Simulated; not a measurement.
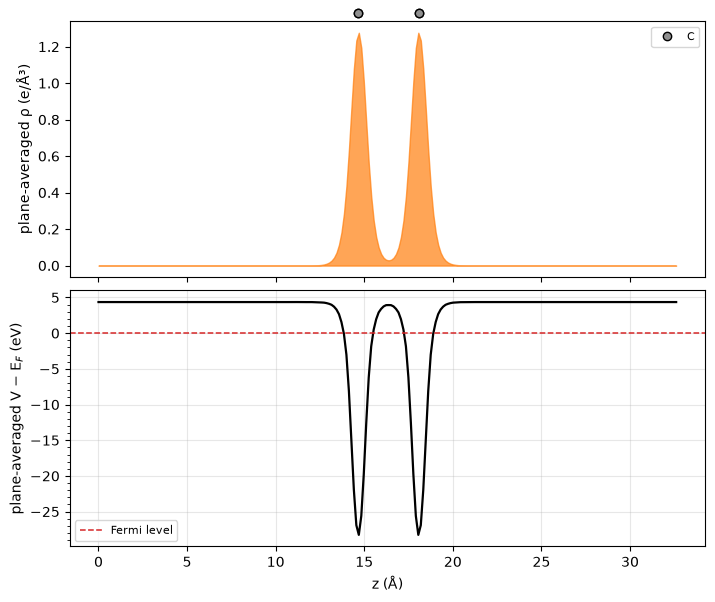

Figure 1: C (slab). Plane average of the electrostatic potential energy of an electron and of the valence electron density across the slab. Circles mark the heights of the atoms.

Level of theory: DFT HSE06, scalar-relativistic, plane waves, PAW.

In a PAW calculation such maps are meaningful between the atoms, not at the nuclei.

```
C
1.0
     2.46530    0.00000    0.00000
    -1.23265    2.13501    0.00000
     0.00000    0.00000   32.74417
C
4
Cartesian
  0.0000 0.0000 14.6700
  1.2327 0.7117 14.6697
  0.0000 0.0000 18.0741
  0.0000 1.4233 18.0745
```

What is the work function?

Answer. The potential is flat in the vacuum, 4.36 eV above the Fermi level; this is the work function, the same on both faces.

How thick is the slab, and how wide the vacuum?

Answer. The outermost nuclei are 3.4 Å apart, in 2 atomic planes; the rest of the cell's height, 29.3 Å, is vacuum.

Timing: the run behind this (4 atoms in its input) took 91 s of wall time on one thread of Intel Xeon 6975P-C (Granite Rapids), with a peak memory of 2 GiB. The host was shared, and the program was a development build.
